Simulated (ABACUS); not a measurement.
## Single-point calculation, with input and output: BN (part 2 of 2)

BN (F-43m, 2 atoms in the cell); Kohn-Sham DFT of a periodic cell, PBEsol, PseudoDojo NC SR 0.4.1 PBEsol standard, no spin polarisation (ABACUS 3.10.1); cutoff 1142.88 eV, 13×13×13 k-mesh, fermi-dirac of 0.05 eV. The structure derives from a Materials Project entry.

Geometry of the input (Å; fractional positions):
```
0.0000  1.8130  1.8130
1.8130  0.0000  1.8130
1.8130  1.8130  0.0000
N  0.2500  0.2500  0.2500
B  0.0000  0.0000  0.0000
```

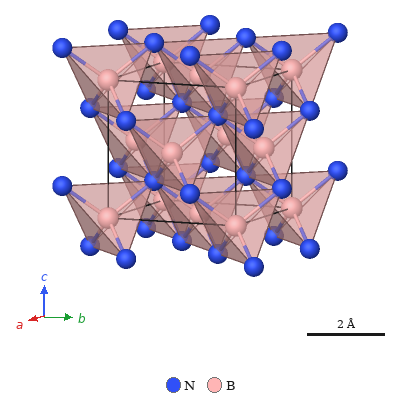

Fig. 1: The input geometry (polyhedral view of the cell 4 times as large as that of the calculation, set on its symmetry axes, seen slightly off an axis; polyhedra are completed across the faces of the cell). An atom can appear more than once, as a periodic image.

## The program's output, continued
```
 PARALLEL PW FOR WAVE FUNCTIONS
     PROC   COLUMNS(POT)             PW
        1            187           1639
 --------------- sum -------------------
        1            187           1639

 SETUP NONLOCAL PSEUDOPOTENTIALS IN PLANE WAVE BASIS
 N non-local projectors:
 projector 1 L=0
 projector 2 L=0
 projector 3 L=1
 projector 4 L=1
 B non-local projectors:
 projector 1 L=0
 projector 2 L=0
 projector 3 L=1
 projector 4 L=1
      TOTAL NUMBER OF NONLOCAL PROJECTORS = 16

 Init Non-Local PseudoPotential table :
 Init Non-Local-Pseudopotential done.

                                     npwx = 1056

 Make real space PAO into reciprocal space.
       max mesh points in Pseudopotential = 701
     dq(describe PAO in reciprocal space) = 0.01
                                    max q = 1104

 number of pseudo atomic orbitals for N is 2
WARNING: norm of atomic wavefunction # 2 of atomic type N is 0.999902, renormalized

 number of pseudo atomic orbitals for B is 2
WARNING: norm of atomic wavefunction # 1 of atomic type B is 0.999867, renormalized
WARNING: norm of atomic wavefunction # 2 of atomic type B is 0.997368, renormalized

 -------------------------------------------
 SELF-CONSISTENT
 -------------------------------------------
                                 init_chg = atomic

 PW ALGORITHM --------------- ION=   1  ELEC=   1--------------------------------

 Density error is 0.204342201398
                          Error Threshold = 0.01
----------------------------------------------------------
     Energy           Rydberg                 eV
----------------------------------------------------------
 E_KohnSham     -26.6908817096       -363.1480758949
 E_Harris       -25.6587430401       -349.1051088633
 E_Fermi        0.9680248161         13.1706533037
----------------------------------------------------------

 PW ALGORITHM --------------- ION=   1  ELEC=   2--------------------------------

 Density error is 0.0522126122542
                          Error Threshold = 0.00255427751747
----------------------------------------------------------
     Energy           Rydberg                 eV
----------------------------------------------------------
 E_KohnSham     -26.7328322167       -363.7188418245
 E_Harris       -27.1649902358       -369.5986533218
 E_Fermi        0.9834440281         13.3804424463
----------------------------------------------------------

 PW ALGORITHM --------------- ION=   1  ELEC=   3--------------------------------

 Density error is 0.00171452644315
                          Error Threshold = 0.000652657653177
----------------------------------------------------------
     Energy           Rydberg                 eV
----------------------------------------------------------
 E_KohnSham     -26.7437343220       -363.8671725771
 E_Harris       -26.6511309342       -362.6072388493
 E_Fermi        1.0528595056         14.3248884699
----------------------------------------------------------

 PW ALGORITHM --------------- ION=   1  ELEC=   4--------------------------------

 Density error is 2.4301200213e-05
                          Error Threshold = 2.14315805394e-05
----------------------------------------------------------
     Energy           Rydberg                 eV
----------------------------------------------------------
 E_KohnSham     -26.7439880881       -363.8706252426
 E_Harris       -26.7349169078       -363.7472055020
 E_Fermi        1.0616398477         14.4443511524
----------------------------------------------------------

 PW ALGORITHM --------------- ION=   1  ELEC=   5--------------------------------

 Density error is 7.46777463314e-07
                          Error Threshold = 3.03765002662e-07
----------------------------------------------------------
     Energy           Rydberg                 eV
----------------------------------------------------------
 E_KohnSham     -26.7439947065       -363.8707152904
 E_Harris       -26.7449522004       -363.8837426629
 E_Fermi        1.0619768161         14.4489358427
----------------------------------------------------------

 PW ALGORITHM --------------- ION=   1  ELEC=   6--------------------------------

 Density error is 4.16820787995e-09
                          Error Threshold = 9.33471829143e-09
----------------------------------------------------------
     Energy           Rydberg                 eV
----------------------------------------------------------
 E_KohnSham     -26.7439948275       -363.8707169367
 E_KS(sigma->0) -26.7439948275       -363.8707169366
 E_Harris       -26.7440050865       -363.8708565173
 E_band         1.8444397400         25.0948900816
 E_one_elec     4.6194284126         62.8505479147
 E_Hartree      3.5502505506         48.3036368164
 E_xc           -8.6528109888        -117.7275331651
 E_Ewald        -26.2608628019       -357.2973685026
 E_entropy(-TS) -0.0000000000        -0.0000000000
 E_descf        0.0000000000         0.0000000000
 E_exx          0.0000000000         0.0000000000
 E_Fermi        1.0619658849         14.4487871169
----------------------------------------------------------

 charge density convergence is achieved
 final etot is -363.87071694 eV
 EFERMI = 14.448787117 eV

 STATE ENERGY(eV) AND OCCUPATIONS    NSPIN == 1
 1/21 kpoint (Cartesian) = 0.0000 0.0000 0.0000 (1037 pws)
       1       -9.15657    0.000910332
       2        10.9824    0.000910332
       3        10.9824    0.000910332
       4        10.9824    0.000910332
       5        19.7653    6.03399e-50
       6        19.7653    6.03399e-50
       7        19.7653    6.03399e-50
       8        21.1121    1.20849e-61

 2/21 kpoint (Cartesian) = 0.021214 0.021214 0.021214 (1028 pws)
       1       -9.01271     0.00728266
       2        10.1968     0.00728266
       3        10.8277     0.00728266
       4        10.8277     0.00728266
       5        19.9236    2.03747e-50
       6        19.9988    4.52754e-51
       7        19.9988    4.52754e-51
       8        21.6151    4.13793e-65

 3/21 kpoint (Cartesian) = 0.042429 0.042429 0.042429 (1025 pws)
       1       -8.58547     0.00728266
       2        8.33686     0.00728266
       3        10.4405     0.00728266
       4        10.4405     0.00728266
       5        20.1818    1.16294e-52
       6        20.5617    5.83845e-56
       7        20.5617    5.83845e-56
       8        22.8152    1.55800e-75

 4/21 kpoint (Cartesian) = 0.063643 0.063643 0.063643 (1041 pws)
       1       -7.89056     0.00728266
       2        6.08652     0.00728266
       3        9.97222     0.00728266
       4        9.97222     0.00728266
       5        20.4503    5.41747e-55
       6        21.1497    4.55740e-61
       7        21.1497    4.55740e-61
       8        24.0700    1.96439e-86

 5/21 kpoint (Cartesian) = 0.084857 0.084857 0.084857 (1056 pws)
       1       -6.96699     0.00728266
       2        3.83154     0.00728266
       3        9.54560     0.00728266
       4        9.54560     0.00728266
       5        20.7032    3.44586e-57
       6        21.5139    3.12878e-64
       7        21.5139    3.12878e-64
       8        25.0340        0.00000

 6/21 kpoint (Cartesian) = 0.10607 0.10607 0.10607 (1038 pws)
       1       -5.91914     0.00728266
       2        1.83548     0.00728266
       3        9.23260     0.00728266
       4        9.23260     0.00728266
       5        20.8967    7.18932e-59
       6        21.6287    3.14767e-65
       7        21.6287    3.14767e-65
       8        25.6403        0.00000

[... levels at 15 further k points ...]

------------------------------------------------------------------------------------------
 TOTAL-FORCE (eV/Angstrom)
------------------------------------------------------------------------------------------
                        N1         0.0000000000         0.0000000000         0.0000000000
                        B1         0.0000000000         0.0000000000         0.0000000000
------------------------------------------------------------------------------------------

----------------------------------------------------------------
 TOTAL-STRESS (KBAR)
----------------------------------------------------------------
       -57.3515411649         0.0000000000         0.0000000000
         0.0000000000       -57.3515411649        -0.0000000000
         0.0000000000        -0.0000000000       -57.3515411649
----------------------------------------------------------------
 TOTAL-PRESSURE: -57.351541 KBAR

 --------------------------------------------
 !FINAL_ETOT_IS -363.8707169366598464 eV
 --------------------------------------------
```

## Standard output
```
ABACUS v3.10.1

               Atomic-orbital Based Ab-initio Computation at UStc

 UNIFORM GRID DIM        : 30 * 30 * 30
 UNIFORM GRID DIM(BIG)   : 30 * 30 * 30
 ---------------------------------------------------------
 Self-consistent calculations for electrons
 ---------------------------------------------------------
 SPIN    KPOINTS         PROCESSORS  THREADS
 1       84              4           4
 ---------------------------------------------------------
 Use plane wave basis
 ---------------------------------------------------------
 ELEMENT NATOM       XC
 N       1
 B       1
 ---------------------------------------------------------
 Initial plane wave basis and FFT box
 ---------------------------------------------------------
 -------------------------------------------
 SELF-CONSISTENT :
 -------------------------------------------
 START CHARGE      : atomic
 ITER       ETOT/eV          EDIFF/eV         DRHO
 DA1     -3.63148076e+02   0.00000000e+00   2.0434e-01
 DA2     -3.63718842e+02  -5.70765930e-01   5.2213e-02
 DA3     -3.63867173e+02  -1.48330753e-01   1.7145e-03
 DA4     -3.63870625e+02  -3.45266551e-03   2.4301e-05
 DA5     -3.63870715e+02  -9.00477913e-05   7.4678e-07
 DA6     -3.63870717e+02  -1.64627326e-06   4.1682e-09
----------------------------------------------------------------
 TOTAL-STRESS (KBAR)
----------------------------------------------------------------
       -57.3515411649         0.0000000000         0.0000000000
         0.0000000000       -57.3515411649        -0.0000000000
         0.0000000000        -0.0000000000       -57.3515411649
----------------------------------------------------------------
 TOTAL-PRESSURE: -57.351541 KBAR
```

Hardware: 4 MPI ranks of Intel Xeon Platinum 8259CL (Skylake/Cascade Lake). The host was shared with other jobs.
